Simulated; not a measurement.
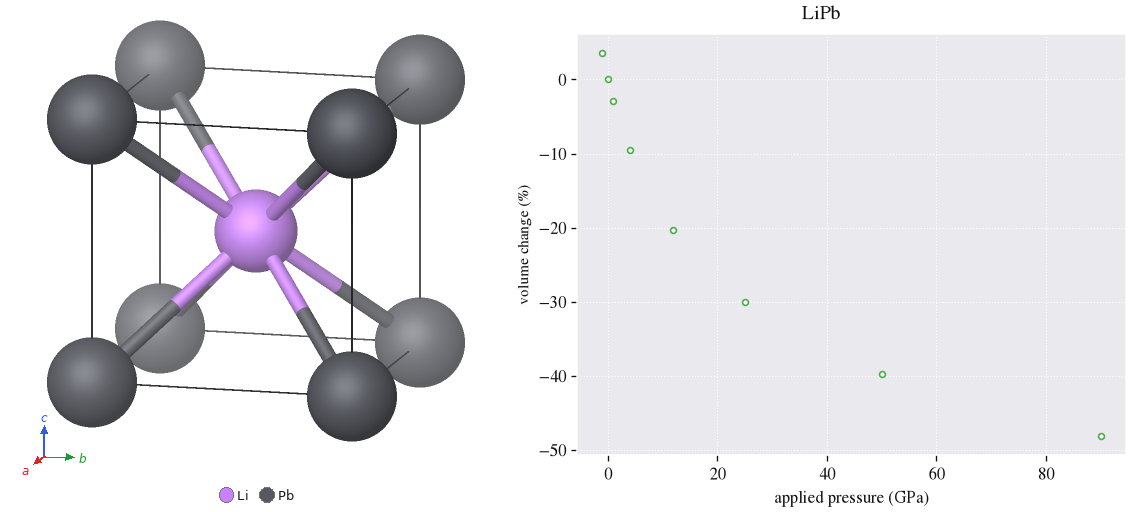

The figure shows the volume change against applied pressure for LiPb, space group Pm-3m (No. 221). The conventional cell is drawn beside the plot.

The given structure:
```yaml
crystal:
  lattice:
    - [2.52770, 1.45930, 2.06450]
    - [-2.52770, 1.45930, 2.06450]
    - [0.00000, -2.91870, 2.06450]
  atoms:
    - { symbol: Li, position: [0.50000, 0.50000, 0.50000] }
    - { symbol: Pb, position: [0.00000, 0.00000, 0.00000] }
```

Method: volume, enthalpy and cell of a crystal along a series of hydrostatic pressures at zero temperature, keeping its symmetry; changes are against the given cell; the k mesh follows the cell and the gap; plane waves with PAW datasets, Γ-centred k mesh; energies extrapolated to zero smearing. Level: PBE, no spin polarisation.

wave cutoff 420 eV; occupations Gaussian; k mesh at zero pressure 12×12×12; smearing width at zero pressure 0.1 eV.

From this curve and the settings, what does the calculation give for the change of a and enthalpy change at the same points?

The change of a falls from 1.17 % at applied pressure −1 GPa to −19.66 % at 90 GPa. The enthalpy change rises from −0.14 eV/atom at applied pressure −1 GPa to 8.35 eV/atom at 90 GPa.

| applied pressure (GPa) | change of a (%) | enthalpy change (eV/atom) |
| --- | --- | --- |
| −1 | 1.17 | −0.14 |
| 0 | 0.00 | 0.00 |
| 1 | −0.96 | 0.14 |
| 4 | −3.27 | 0.54 |
| 12 | −7.31 | 1.51 |
| 25 | −11.21 | 2.87 |
| 50 | −15.56 | 5.17 |
| 90 | −19.66 | 8.35 |

Keep in mind: far from the equilibrium volume; structure snapped to symmetry.

Time and hardware: 8 timed runs behind this (inputs of 2 atoms) took 8.7 to 32 s of wall time each (median 22 s), on one thread of AMD EPYC 9R45 (Zen 5), where recorded. For example: PBE cell relaxation, 8.7 s. Launch command of the longest: `dft run input.yaml --threads 1 --pin off --max-ram 1331MiB --backend cpu --events-out ev --progress --plain --runs-dir out`. Some hosts were shared, and the program was a development build.
